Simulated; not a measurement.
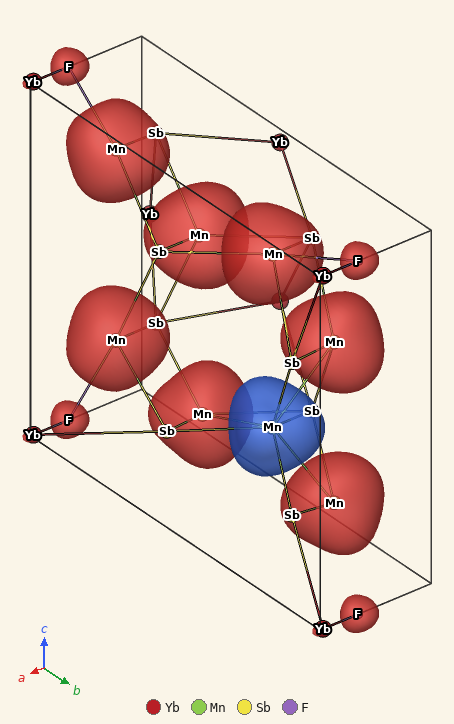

Figure 1: Yb4Mn8Sb8F (cell with a defect). Isosurfaces of the spin density (up minus down) at +0.05 (red) and −0.05 e/Å³ (blue), seen slightly off an axis. Sticks mark near contacts.

No Hubbard U on the f states and no spin–orbit coupling; the program warned that a starting moment wasn't kept; spin-polarised.

Computed with DFT PBEsol, scalar-relativistic, plane waves, PAW.

The density is the valence pseudo-density of a PAW calculation; it isn't the true density close to the nuclei.

Question: Which atoms carry the moments, and with what signs?

Answer: The spin density sits on Mn: +3.5 μB, +3.1 μB (×3), +2.9 μB (×3) and −2.0 μB in one cell of 21 atoms, with smaller moments on other sites: Sb (up to −0.07 μB) and F (up to +0.07 μB): ferrimagnetic (opposed moments on unlike sites) in this solution. The cell of the calculation (21 atoms) carries 21.2 μB of net spin moment.

The PBEsol relaxation behind this (21 atoms in its input) took 31 min of wall time on 8 threads of Arm Neoverse V1, with a peak memory of 5.1 GiB. The host was shared with other jobs. The program was a development build.
